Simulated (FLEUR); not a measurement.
# MnO2 (P6_3/mmc) in FLEUR: single point with PBEsol

Aim: the single point of MnO2 with PBEsol.

Everything below comes from runs of FLEUR MaX-R8.1 (later development tree). Logs are shortened: lines on timing, memory, paths and dates and some standing lists are left out, and cuts for length are marked.

## 1. The structure

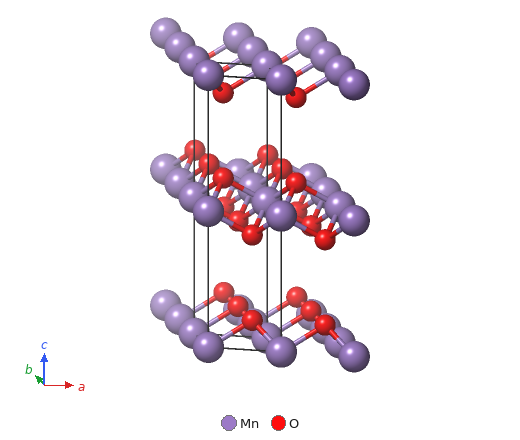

The structure, seen slightly off an axis (manganese light purple, oxygen red).

Measurements of this composition are mostly on another form, of space group No. 136.

## 2. Single point, PBEsol, collinear spin, ferromagnetic start

File inp.xml:

```xml
<?xml version="1.0" encoding="UTF-8" standalone="no"?>
<fleurInput fleurInputVersion="0.39">
   <comment>
      MnO2                                                                                                
   </comment>
   <calculationSetup>
      <cutoffs Kmax="5.3" Gmax="16.4" GmaxXC="16.4" numbands="0"/>
      <scfLoop itmax="60" minDistance="0.00001" maxIterBroyd="15" imix="Anderson" alpha="0.05" precondParam="0.0" spinf="2.0" sdNocoIR="T"/>
      <coreElectrons ctail="T" frcor="F" kcrel="0" coretail_lmax="0"/>
      <xcFunctional name="PBEs" relativisticCorrections="F"/>
      <magnetism jspins="2"/>
      <soc l_soc="F" theta="0.0" phi="0.0" spav="F"/>
      <expertModes spex="0" secvar="F"/>
      <geometryOptimization l_f="T" forcealpha="1.0" forcemix="BFGS" epsdisp="0.0005" epsforce="0.0002"/>
      <ldaU l_linMix="F" mixParam="0.05" spinf="1.0"/>
   </calculationSetup>
   <cell>
      <bzIntegration valenceElectrons="54.0" mode="hist" fermiSmearingEnergy="0.00183747">
         <kPointListSelection listName="default-1"/>
         <!-- k-points included here -->
         <xi:include xmlns:xi="http://www.w3.org/2001/XInclude" href="kpts.xml"> </xi:include>
      </bzIntegration>
      <!-- symmetry operations included here -->
      <xi:include xmlns:xi="http://www.w3.org/2001/XInclude" href="sym.xml"> </xi:include>
      <bulkLattice scale="1.0">
         <bravaisMatrix>
            <row-1>    5.3950838740566818     0.0000000000000000     0.0000000000000000</row-1>
            <row-2>   -2.6975419369338547     4.6722796904787609     0.0000000000000000</row-2>
            <row-3>    0.0000000000000000     0.0000000000000000    19.3162942707188634</row-3>
         </bravaisMatrix>
      </bulkLattice>
   </cell>
   <atomSpecies>
      <species name="Manganese 4.000" element="Mn" atomicNumber="25">
         <mtSphere radius="1.85" gridPoints="625" logIncrement="0.019"/>
         <atomicCutoffs lmax="8" lnonsphr="8"/>
         <electronConfig flipSpins="F">
            <coreConfig>(1s1/2) (2s1/2) (2p1/2) (2p3/2)</coreConfig>
            <valenceConfig>(3s1/2) (3p1/2) (3p3/2) (4s1/2) (3d3/2) (3d5/2)</valenceConfig>
            <stateOccupation state="(3d3/2)" spinUp="1.5" spinDown="0.5"/>
            <stateOccupation state="(3d5/2)" spinUp="3.0" spinDown="0.0"/>
         </electronConfig>
         <energyParameters s="4" p="4" d="3" f="4"/>
         <lo type="SCLO" l="0" n="3" eDeriv="0"/>
         <lo type="SCLO" l="1" n="3" eDeriv="0"/>
         <lo type="SCLO" l="1" n="3" eDeriv="1"/>
         <lo type="SCLO" l="2" n="3" eDeriv="2"/>
         <lo type="SCLO" l="3" n="4" eDeriv="2"/>
      </species>
      <species name="Oxygen (O)" element="O" atomicNumber="8">
         <mtSphere radius="1.41" gridPoints="477" logIncrement="0.022"/>
         <atomicCutoffs lmax="8" lnonsphr="8"/>
         <electronConfig flipSpins="F">
            <coreConfig>(1s1/2)</coreConfig>
            <valenceConfig>(2s1/2) (2p1/2) (2p3/2)</valenceConfig>
            <stateOccupation state="(2p1/2)" spinUp="0.666667" spinDown="0.666667"/>
            <stateOccupation state="(2p3/2)" spinUp="1.333333" spinDown="1.333333"/>
         </electronConfig>
         <energyParameters s="2" p="2" d="3" f="4"/>
         <lo type="SCLO" l="0" n="2" eDeriv="2"/>
         <lo type="SCLO" l="1" n="2" eDeriv="2"/>
         <lo type="SCLO" l="2" n="3" eDeriv="2"/>
      </species>
   </atomSpecies>
   <atomGroups>
      <atomGroup species="Manganese 4.000">
         <relPos label="                   1">.0000000000 .0000000000 1.000/2.000</relPos>
         <relPos label="                   2">.0000000000 .0000000000 .0000000000</relPos>
         <force calculate="T" relaxXYZ="TTT"/>
      </atomGroup>
      <atomGroup species="Oxygen (O)">
         <relPos label="                   3">-1.000/3.000 1.000/3.000 .4068564500</relPos>
         <relPos label="                   4">-1.000/3.000 1.000/3.000 .0931435500</relPos>
         <relPos label="                   5">1.000/3.000 -1.000/3.000 -.4068564500</relPos>
         <relPos label="                   6">1.000/3.000 -1.000/3.000 -.0931435500</relPos>
         <force calculate="T" relaxXYZ="TTT"/>
      </atomGroup>
   </atomGroups>
   <output dos="F" band="F" slice="F">
      <checks vchk="F" cdinf="F"/>
      <bandDOS minEnergy="-.5*Htr" maxEnergy="0.5*Htr" sigma="0.015" storeEVData="T"/>
      <vacuumDOS vacdos="F" integ="F" star="F" nstars="0" locx1="0.0" locy1="0.0" locx2="0.0" locy2="0.0" nstm="0" tworkf="0.0"/>
      <unfoldingBand unfoldBand="F" supercellX="1" supercellY="1" supercellZ="1"/>
      <plotting iplot="0" polar="F">
         <plot TwoD="T" vec1="  1.0  0.0  0.0" vec2="  0.0  1.0  0.0" vec3="  0.0  0.0  1.0" zero="  0.0  0.0  0.0" file="plot"/>
      </plotting>
      <chargeDensitySlicing numkpt="0" minEigenval="0.0" maxEigenval="0.0" nnne="0" pallst="F"/>
      <specialOutput eonly="F"/>
      <moessbauerParams electricFieldGradient="T" isomerShift="T" coreHyperfine="T" valenceHyperfine="T"/>
      <magneticCircularDichroism mcd="F" energyLo="-10.0" energyUp="0.0"/>
   </output>
  <!-- We include the file relax.xml here to enable relaxations (see documentation) -->
  <xi:include xmlns:xi="http://www.w3.org/2001/XInclude" href="relax.xml"> <xi:fallback/> </xi:include>
</fleurInput>
```

File crystal.txt:

```
MnO2
&input cartesian=F /
2.8549554371  0.0000000000  0.0000000000
-1.4274777185  2.4724639352  0.0000000000
0.0000000000  0.0000000000  10.2217427273
1.8897261246
1.0 1.0 1.0

6
25 0.0000000000  0.0000000000  0.5000000000 : 4.000
25 0.0000000000  0.0000000000  0.0000000000 : 4.000
8 0.6666666667  0.3333333333  0.4068564500
8 0.6666666667  0.3333333333  0.0931435500
8 0.3333333333  0.6666666667  0.5931435500
8 0.3333333333  0.6666666667  0.9068564500

&kpt div1=11 div2=11 div3=3 gamma=T /
```

Potentials or basis: all-electron, FLAPW.

The run is started by

```console
$ inpgen -f crystal.txt -profile fastHighL
$ # inp.xml edited to the form shown
$ mpirun -n 4 fleur_MPI -pe_per_kpt 1
```

Log:

```text
Welcome to FLEUR        (www.flapw.de)
      MaX-Release 8.1          (www.max-centre.eu)

 ========== k-point set info ==========
 Selected k-point list: default-1
 k-point list type: mesh
 11 x 11 x 3
 Number of k points: 32

 ------------Calculation Setup---------------------------
 Number of MPI-tasks      :            4
 Number of PE/node        :            4
 Using exactly            1  PE per kpt
 Using exactly            1  PE per kpt
 Number of OMP-threads    :            1
 Using exactly            1  PE per kpt
 k-points in parallel     :            4
 pe's per k-point         :            1
 No of k-point loops      :            8
 Using exactly            1  PE per kpt
 Eigenvalue solver        :       lapack
 Number of basis functions:         1458
 Approximate size of matrices (H+S) per k-point:         0.032 GB
 --------------------------------------------------------
 Iteration:     1   Distance:      36.07376746 me/bohr^3
 Iteration:     2   Distance:      28.28182359 me/bohr^3
 Iteration:     3   Distance:      13.69689173 me/bohr^3
 Iteration:     4   Distance:      12.89490891 me/bohr^3
 Iteration:     5   Distance:       7.55300532 me/bohr^3
 Iteration:     6   Distance:       7.95800000 me/bohr^3
 Iteration:     7   Distance:       5.30350279 me/bohr^3
 Iteration:     8   Distance:       1.58456370 me/bohr^3
 Iteration:     9   Distance:       1.35561118 me/bohr^3
 Iteration:    10   Distance:       0.68780111 me/bohr^3
[... 4 lines left out ...]
 Iteration:    15   Distance:       0.00414402 me/bohr^3
 Iteration:    16   Distance:       0.00396469 me/bohr^3
 Iteration:    17   Distance:       0.00342540 me/bohr^3
 Iteration:    18   Distance:       0.00083774 me/bohr^3
 Iteration:    19   Distance:       0.00035316 me/bohr^3
 Iteration:    20   Distance:       0.00017776 me/bohr^3
 Iteration:    21   Distance:       0.00015333 me/bohr^3
 Iteration:    22   Distance:       0.00002701 me/bohr^3
 Iteration:    23   Distance:       0.00001011 me/bohr^3
 Iteration:    24   Distance:       0.00000787 me/bohr^3

 Reset of history

 ********************************************************************
 Run finished successfully
 Stop message:
   Structural relaxation: new displacements generated
 ********************************************************************
```

It took 11 min on 4 MPI ranks of AMD EPYC 7R43 (Zen 3), shared host.

Results:

```yaml
Free_energy: -71164.1850 eV
Largest_force: 0.185 eV/Å
Band_gap_on_the_k_mesh: 0.80 eV, indirect (least direct gap 0.85 eV)
Net_moment: 6.00 μB per cell
Site_moments: Mn +2.66; O +0.04 μB
Valence_electrons_inside_the_program's_atomic_spheres: Mn 12.44; O 4.50 (radii Mn 1.85, O 1.41 bohr)
```

Forces in eV/Å, atoms in the order of the input:
```
Mn   0.000  0.000  0.000
Mn   0.000  0.000  0.000
O    0.000  0.000  0.185
O    0.000  0.000 -0.185
O    0.000  0.000 -0.185
O    0.000  0.000  0.185
```

Levels at points of the mesh, in eV from the valence-band top:
Spin up:
| k point | band 27 | band 28 | band 29 | band 30 | band 31 | band 32 | band 33 | band 34 |
| --- | --- | --- | --- | --- | --- | --- | --- | --- |
| (0.00, 0.00, 0.00) | -1.44 | -1.44 | -0.28 | -0.04 | 2.90 | 2.90 | 2.92 | 2.92 |
Spin down:
```tsv
k point	band 21	band 22	band 23	band 24	band 25	band 26	band 27	band 28
(0.00, 0.00, 0.00)	-1.38	-1.36	-1.36	-1.33	0.80	0.80	0.81	0.81
```

Core levels (eV from the Fermi level):
```csv
atom,levels
1 Mn,"1s1/2 -6415.4, 2s1/2 -738.0, 2p1/2 -631.4, 2p3/2 -621.0"
2 Mn,"1s1/2 -6415.4, 2s1/2 -738.0, 2p1/2 -631.4, 2p3/2 -621.0"
3 O,1s1/2 -503.8
4 O,1s1/2 -503.8
5 O,1s1/2 -503.8
6 O,1s1/2 -503.8
```

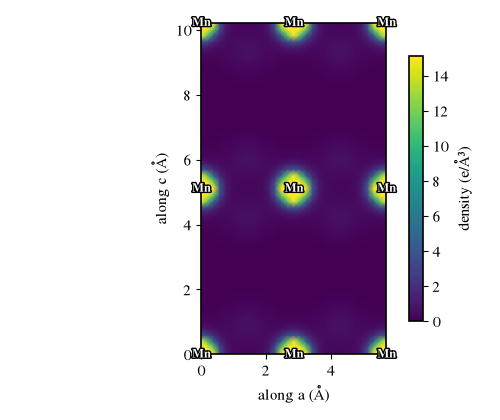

Electron density as the program wrote it (all-electron density) in the ac plane at y = 0.000 (fractional), which holds Mn.

Caveat: an odd mesh through Γ misses points on the zone boundary, where band edges often lie; only a ferromagnetic start was run, and an antiferromagnetic order may lie lower in energy.
